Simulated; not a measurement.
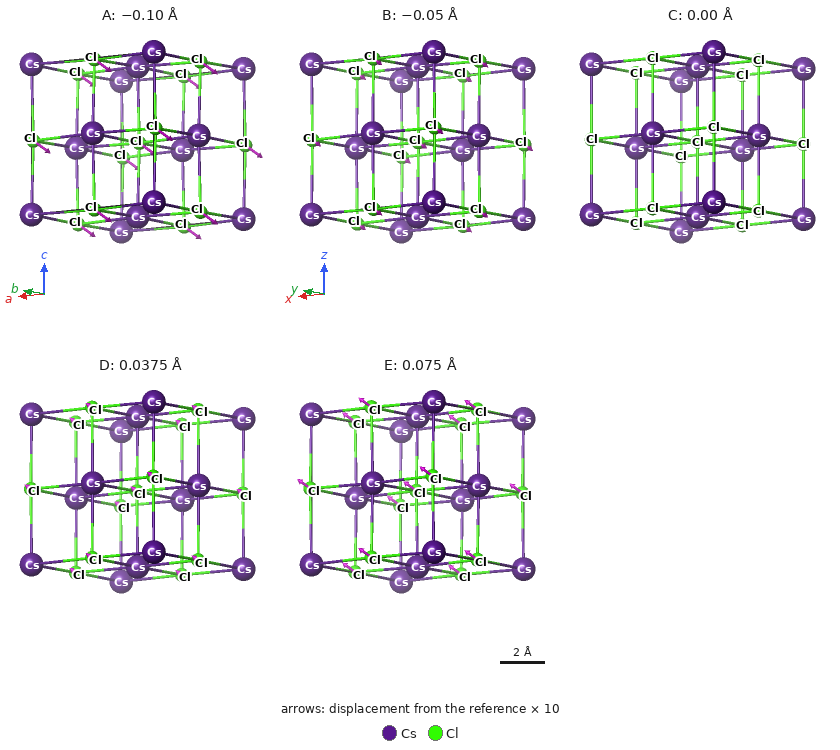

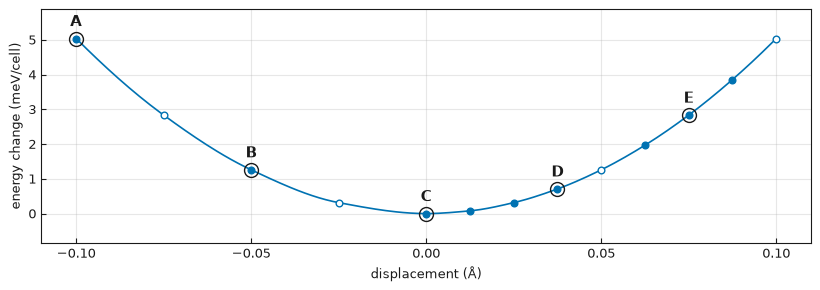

Energy scan for a crystal of CsCl (Fm-3m), in which the whole Cl sublattice is shifted rigidly, along Cartesian [1 1 1], all else fixed. The lettered frames are marked on the plot. Hollow markers are points alike by symmetry, not computed again. A ball-and-stick model of the conventional cell (4 times the calculation's cell), seen from a free direction. Purple arrows: displacements from the reference. Lengths and directions refer to the drawn axes.

All numbers below come from DFT r2SCAN, scalar-relativistic, plane waves, PAW. Settings: plane-wave cutoff 500 eV; k-point mesh 6 × 6 × 6; occupations gaussian; smearing width 0.05 eV; no spin polarisation. Energies (free energies at the smearing named) are counted from the cell as listed in its source, which wasn't relaxed.

**Describe the profile.**

The lowest computed point lies at the displacement 0.00 Å (0.00 meV/cell). The curvature at zero is about 1 eV/Å² per cell. The well is symmetric. At the highest point the shortest interatomic distance is 3.45 Å, against 3.51 Å in the reference. The distortion takes the space group from Fm-3m to R3m.

Time and hardware: 9 of the runs behind this (r2SCAN single point; inputs of 2 atoms) took 4.6 to 12 s of wall time each (median 9.2 s), on one thread of Arm Neoverse V1. Launch command: `dft run input.yaml --threads 1 --pin off --max-ram 2560MiB --backend cpu --events-out ev --progress --plain --runs-dir out`. The hosts were shared, so the times are rough. The program was a development build.
